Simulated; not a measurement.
## Run report: Al$_{36}$H, single-point calculation (part 2 of 2)

Continued. System: Al$_{36}$H (slab, 37 atoms in the cell). Method: DFT PBE+D3(BJ), scalar-relativistic, plane waves, PAW, PAW set soft_1, no spin polarisation; cutoff 420 eV, 6×6×1 k-mesh, Gaussian smearing of 0.1 eV. The structure derives from a Materials Project entry.

Output, continued
```
--- Forces (eV/Å), atoms counted from 1 ---
  atom   1  Al     0.00000000     0.01745336    -0.11500891
  atom   2  Al     0.01511505    -0.00872668    -0.11500891
  atom   3  Al     0.00000000    -0.00000000    -0.11034408
  atom   4  Al    -0.01511505    -0.00872668    -0.11500891
  atom   5  Al     0.00000000    -0.00000000     0.11917341
  atom   6  Al     0.02485660     0.01435096     0.11565326
  atom   7  Al    -0.00000000    -0.02870193     0.11565326
  atom   8  Al    -0.02485660     0.01435096     0.11565326
  atom   9  Al     0.00568566     0.00328262    -0.02285132
  atom  10  Al    -0.00000000     0.00000000    -0.02765969
  atom  11  Al    -0.00568566     0.00328262    -0.02285132
  atom  12  Al    -0.00000000    -0.00656524    -0.02285132
  atom  13  Al    -0.00000000     0.00000000     0.00375943
  atom  14  Al     0.02139217     0.01235078     0.02515132
  atom  15  Al    -0.00000000    -0.02470155     0.02515132
  atom  16  Al    -0.02139217     0.01235078     0.02515132
  atom  17  Al     0.00000000     0.01337897     0.00791722
  atom  18  Al     0.01158652    -0.00668948     0.00791722
  atom  19  Al     0.00000000    -0.00000000    -0.02172067
  atom  20  Al    -0.01158652    -0.00668948     0.00791722
  atom  21  Al    -0.00000000     0.00000000     0.00215371
  atom  22  Al     0.01531931     0.00884461     0.01758256
  atom  23  Al    -0.00000000    -0.01768921     0.01758256
  atom  24  Al    -0.01531931     0.00884461     0.01758256
  atom  25  Al    -0.00150341    -0.00086799    -0.00005505
  atom  26  Al    -0.00000000     0.00000000    -0.04418944
  atom  27  Al     0.00150341    -0.00086799    -0.00005505
  atom  28  Al     0.00000000     0.00173599    -0.00005505
  atom  29  Al     0.00000000    -0.00000000    -0.02149011
  atom  30  Al    -0.00475856    -0.00274736     0.00195059
  atom  31  Al     0.00000000     0.00549471     0.00195059
  atom  32  Al     0.00475856    -0.00274736     0.00195059
  atom  33  Al     0.00000000     0.02195694     0.20499538
  atom  34  Al     0.01901527    -0.01097847     0.20499538
  atom  35  Al     0.00000000    -0.00000000     0.03099715
  atom  36  Al    -0.01901527    -0.01097847     0.20499538
  atom  37  H     -0.00000000    -0.00000000    -0.63667565
  max |Σ_I F_I| component: 9.22e-6 eV/Å
--- Band table (eV; the first three rows and the last of 7) ---
  k-point 0: bands = ["-8.6100", "-8.3462", "-7.9610", "-7.4091", "-6.7311", "-5.9175", "-4.9414", "-3.8503", "-2.5776", "-2.5753", "-2.5753", "-2.5679", "-2.5021", "-2.5021", "-2.5004", "-2.3196", "-2.3168", "-2.3168", "-2.2595", "-2.2595", "-2.2580", "-1.9438", "-1.9438", "-1.9426", "-1.9192", "-1.9168", "-1.9168", "-1.4941", "-1.4941", "-1.4922", "-1.4098", "-1.3358", "-1.3338", "-1.3338", "-1.0068", "-1.0044", "-1.0044", "-0.3900", "-0.3900", "-0.3892", "0.0342", "0.0360", "0.0360", "0.0972", "0.1904", "0.1909", "0.1909", "0.7597", "0.7597", "0.7618", "1.4022", "1.4079", "1.4079", "1.5585", "2.1309", "2.1406", "2.1406", "2.2153", "2.2238", "2.2238", "2.5175", "3.2780", "3.3342", "3.3342", "3.3607", "3.5611", "3.5611", "3.5664", "4.3253", "4.3308", "4.3308", "4.5383", "4.5383", "4.5478", "4.7773", "5.8474", "5.8493", "5.8493", "5.9991", "5.9991", "6.0018", "6.0951", "7.0293", "7.1759", "7.1759", "7.1769", "7.4666", "7.4666", "7.4692", "8.0300", "8.5300", "8.5340"]
  k-point 1: bands = ["-8.4374", "-8.1738", "-7.7891", "-7.2378", "-6.5604", "-5.7477", "-4.7726", "-4.3609", "-4.1036", "-3.7301", "-3.6824", "-3.3628", "-3.3625", "-3.1941", "-3.1079", "-3.1074", "-2.7390", "-2.7386", "-2.5447", "-2.3998", "-2.2108", "-2.2108", "-1.7662", "-1.5968", "-1.5958", "-1.3961", "-1.3961", "-1.2486", "-1.1831", "-1.1830", "-0.8779", "-0.8545", "-0.8542", "-0.8091", "-0.8076", "-0.4450", "-0.3123", "-0.0870", "-0.0868", "0.2572", "0.2589", "0.2600", "0.3170", "0.4416", "0.4785", "0.4787", "0.7851", "0.9782", "0.9795", "1.2244", "1.6292", "1.6323", "1.7122", "1.9425", "2.2348", "2.2394", "2.2855", "2.5164", "2.6736", "2.6771", "2.7309", "3.1841", "3.2183", "3.2199", "3.4354", "3.6690", "3.6761", "4.2299", "4.2417", "4.4728", "4.4728", "4.9167", "5.0785", "5.0855", "5.4761", "5.5045", "5.5058", "5.6757", "6.2203", "6.2332", "6.2523", "6.3897", "6.3916", "6.4943", "6.9609", "6.9613", "7.0387", "7.0393", "7.1268", "7.1883", "7.2249", "7.2281"]
  k-point 2: bands = ["-7.9209", "-7.6581", "-7.2746", "-6.7250", "-6.0500", "-5.8746", "-5.6148", "-5.2399", "-5.2365", "-4.6939", "-4.2677", "-4.0298", "-3.8602", "-3.8599", "-3.6039", "-3.6035", "-3.2323", "-3.2317", "-3.2311", "-3.1807", "-2.6982", "-2.6982", "-2.2756", "-2.0539", "-2.0531", "-1.8983", "-1.2806", "-1.2799", "-1.2124", "-0.7657", "-0.4018", "-0.4013", "0.0165", "0.0374", "0.0379", "0.1625", "0.1641", "0.7379", "0.8007", "0.8008", "0.9154", "0.9167", "1.1247", "1.2594", "1.2595", "1.6878", "1.6906", "1.9686", "2.1485", "2.2821", "2.3368", "2.3434", "2.4887", "2.6733", "2.7218", "2.7363", "3.0918", "3.1351", "3.1533", "3.2464", "3.5340", "3.5341", "3.8411", "3.8816", "3.8907", "3.9354", "4.0209", "4.0236", "4.2915", "4.4610", "4.4623", "4.7149", "4.8584", "4.8588", "5.0778", "5.0794", "5.2178", "5.2180", "5.3383", "5.4950", "5.8374", "5.8377", "5.9214", "6.3531", "6.3568", "6.4465", "6.4467", "6.5642", "6.6183", "6.8046", "6.8055", "7.0436"]
  k-point 6: bands = ["-6.5547", "-6.5544", "-6.5504", "-6.2940", "-6.2929", "-6.2902", "-5.9140", "-5.9126", "-5.9105", "-5.3689", "-5.3683", "-5.3647", "-4.7003", "-4.6999", "-4.6969", "-3.8975", "-3.8974", "-3.8937", "-2.9350", "-2.9349", "-2.9305", "-1.8594", "-1.8592", "-1.8554", "-0.6618", "-0.5888", "-0.5884", "-0.5875", "-0.5468", "-0.5451", "-0.4131", "-0.3405", "-0.2792", "-0.0727", "-0.0104", "0.0509", "0.4144", "0.4399", "0.5089", "0.5155", "0.5157", "0.5674", "0.7067", "1.5321", "1.5636", "1.9252", "1.9837", "1.9843", "2.0116", "2.0797", "2.2613", "2.4551", "2.6622", "3.1499", "3.3856", "3.3862", "3.4908", "3.7901", "4.1999", "4.2732", "4.4188", "4.6710", "4.6722", "4.7210", "5.2884", "5.2904", "5.2999", "5.3910", "5.4149", "5.4163", "5.4259", "5.4271", "5.4283", "5.4381", "5.5183", "5.7615", "5.7626", "5.7763", "5.8213", "5.8662", "5.8665", "5.8786", "6.0496", "6.0502", "6.0676", "6.2546", "6.2811", "6.2825", "6.2833", "6.2968", "6.2971", "6.3127"]
```

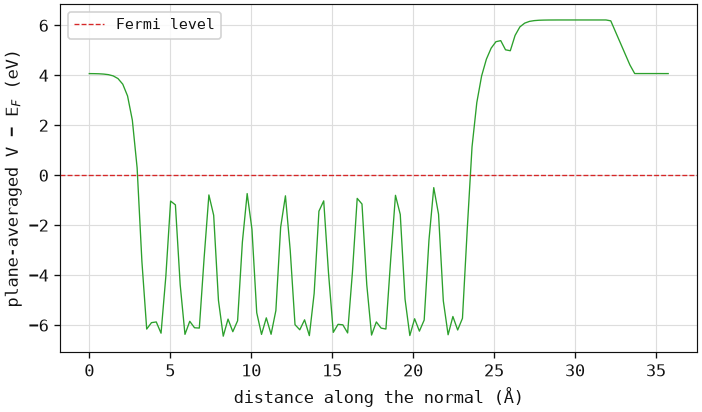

*Plane average of the electrostatic potential energy of an electron across the cell, from the Fermi level.*

The vacuum level lies 6.22 eV above the Fermi level on the upper side and 4.07 eV on the lower.

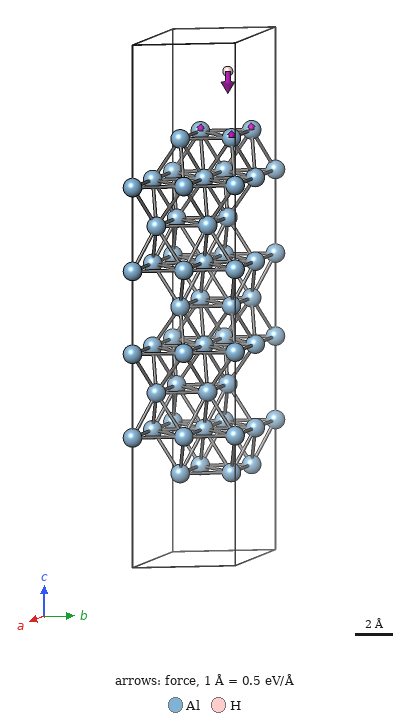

*Forces on the atoms as pink arrows (ball-and-stick view of the cell of the calculation, with the vacuum cut short, seen slightly off an axis); the smallest are left out.*

The largest act on H37 (0.64 eV/Å); Al33, Al34, Al36 (0.21 eV/Å). Atoms are counted from 1 in the order of the input and aren't labelled in the picture. The geometry is not a stationary point of this energy.

Key numbers

```tsv
quantity	value
outcome	converged
electrons treated	109
free energy	−19371.1840 eV
work function, top face	6.22 eV
work function, bottom face	4.07 eV
Fermi energy	2.682 eV
gap on the k-point mesh	none (metallic)
work function (upper face)	6.22 eV
largest force (length of the vector)	0.637 eV/Å
wall time	40 s (CPU time 79 s)
peak memory	1.6 GiB
```

Hardware: 2 threads of Intel Xeon Platinum 8259CL (Skylake/Cascade Lake). The host was shared, and the program was a development build.
